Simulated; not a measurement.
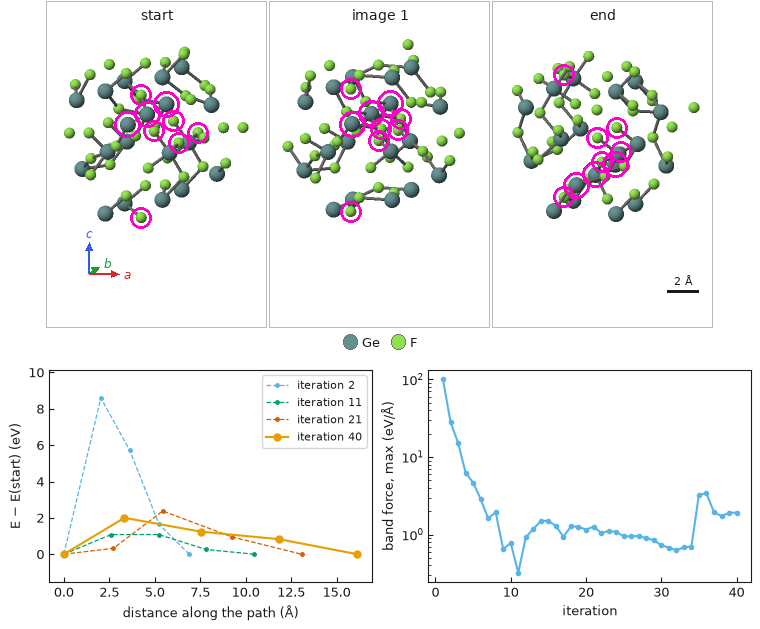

A search for the minimum-energy path of a defect cell of composition Ge7F16 with a Ge vacancy (23 atoms in the cell) by the nudged elastic band. Images are numbered from 0 (start) to 4 (end). The plot follows the band through its iterations. A ball-and-stick model of the atoms within 6.3 Å of the middle of the path, seen slightly off an axis. The atoms that move most are ringed. Bonds to atoms that aren't drawn are left out.

The calculation used DFT, PAW plane waves, PBE. Settings: plane-wave cutoff 420 eV; k-point mesh 2 × 3 × 2; Fermi-Dirac smearing 0.05 eV; 3 movable images; climbing image; force threshold 0.05 eV/Å; iteration limit 40.

**Did the band converge, and can the barrier be trusted?**

The result isn't final. The band hadn't converged when the run stopped after 40 iterations. The largest component of the band force went from 100 to 1.9 eV/Å. The barrier read from it is provisional: over the last two iterations the highest image moved from 1.65 eV to 2.00 eV. The first iteration put the highest image at 24.23 eV. The barrier is about 2.00 eV in both directions, with image 1 at the top; the ends have the same energy.

Limits of the set-up: the periodic images lie only 5.1 Å apart, so the values are limited by the cell's size.

The run took 44 min on 4 threads of AMD EPYC 7R43 64-Core Processor (Zen 3), on a shared host, peak memory 2.2 GiB.
